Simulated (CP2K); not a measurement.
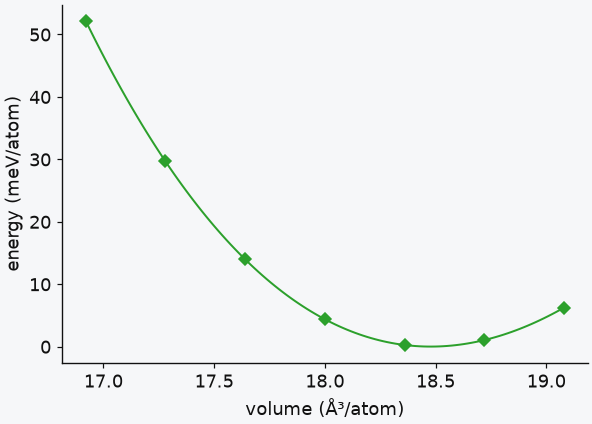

Plotted: energy against volume.

Method: DFT in Gaussian orbitals with a plane-wave density, no spin polarisation; energies at scaled volumes of the given cell, shape and fractions fixed, counted from the fit's minimum, third-order Birch-Murnaghan fit (CP2K 2026.2). Level: PBEsol.

### For which of these solids was it computed?
A. MgSe, Fm-3m (No. 225)
B. Al₂Au, Fm-3m (No. 225)
C. YN, Fm-3m (No. 225)

B, Al₂Au: energy from 0.26 meV/atom to 52.18 meV/atom, V0 18.48 Å³/atom, B0 108 GPa. The others give: YN, energy from 0.10 meV/atom to 28.04 meV/atom, V0 14.45 Å³/atom, B0 170 GPa; MgSe, energy from 0.01 meV/atom to 42.88 meV/atom, V0 21.03 Å³/atom, B0 60.8 GPa.

For Al₂Au, limits of the calculation: spin-orbit coupling left out, heavy elements.

Cost: 3 timed runs behind this (PBEsol equation of state; inputs of 2 to 3 atoms) needed 3.2 to 10 min of wall time each, on one thread of various AMD EPYC, Arm Neoverse and Intel Xeon processors. The hosts were shared with other jobs, which can slow a run.
